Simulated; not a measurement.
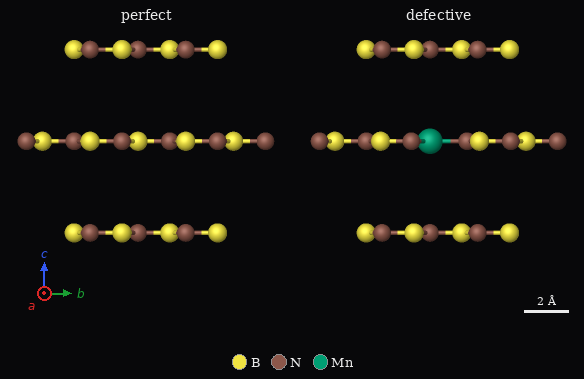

Left: perfect BN. Right: the same region with one point defect, after relaxing the atoms in a supercell of 48 sites. A ball-and-stick model of the atoms within 6.0 Å of one point, in a slice 3.4 Å thick across the line of sight, seen along the a axis.

Computed with DFT PBE, scalar-relativistic, plane waves, PAW. Set-up: plane-wave cutoff 420 eV; k-point mesh 2 × 2 × 2; occupations gaussian; smearing width 0.01 eV; collinear spin. The cell is small and the k-mesh coarse, so the numbers are rough. The axes drawn are those of the host's conventional cell.

### What kind of defect was made?

A boron atom is replaced by manganese.

The charge state of the cell is 0.

### What does the relaxation do around it?

In the host the B atom has 3 N at 1.45 Å; the Mn atom ends with 3 N at 1.69 Å. Of the host's atoms, a nitrogen atom moves furthest from its site, by 0.24 Å. The cell's net moment is 2.00 μB. Relaxing the atoms from the host's sites lowers the energy by 5.74 eV. At a tolerance of 0.02 Å the relaxed supercell has space group P-62m.

Wall-clock times with 48 atoms in the input, where recorded: PBE single point, 2.5 s on 4 threads of Intel Xeon 6975P-C (Granite Rapids); PBE relaxation, 1.9 min on 4 threads of Arm Neoverse V1. This isn't a like-for-like benchmark. The machines were shared, so the times are rough. The program was a development build.
